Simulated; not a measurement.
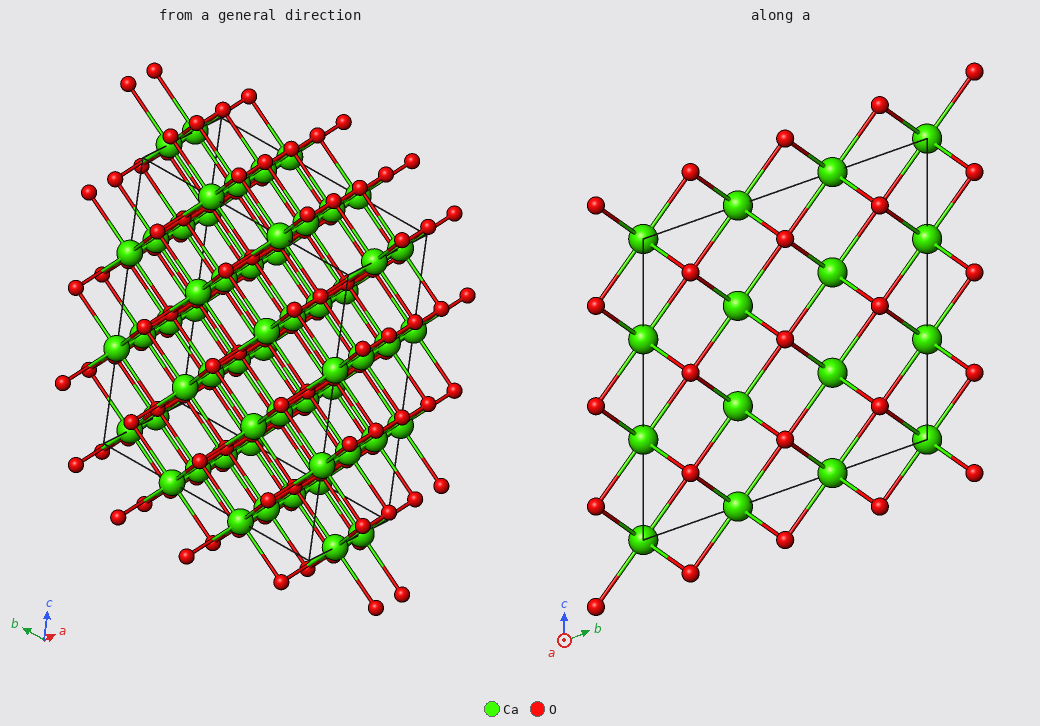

Structure drawing (ball-and-stick), viewed from a general direction and along the a axis. The box is the simulation cell; atoms on or close to its faces, edges and corners are drawn wherever they repeat. A few atoms beyond the faces are included.

The composition is Ca26O27.

**Describe the environment of the Ca atoms.**

Each Ca has six O in an octahedral arrangement.

**Describe the bonded network.**

The bonds build a three-dimensional framework.

The structure was taken from a structure listed in the Materials Project, repeated into a supercell with a point defect put in. Earlier steps of the study may have refined or changed the cell and positions. The program was used for an electronic-structure calculation on it.

At this level of theory the cell isn't at rest (force components up to 1.5 eV/Å), so its distances can differ from those at equilibrium, the more so the softer the solid.

Timing: the run behind this (53 atoms in its input) took 47 s (wall time) on 4 threads of Arm Neoverse V2. The host was shared, so the time is rough. The program was a development build.
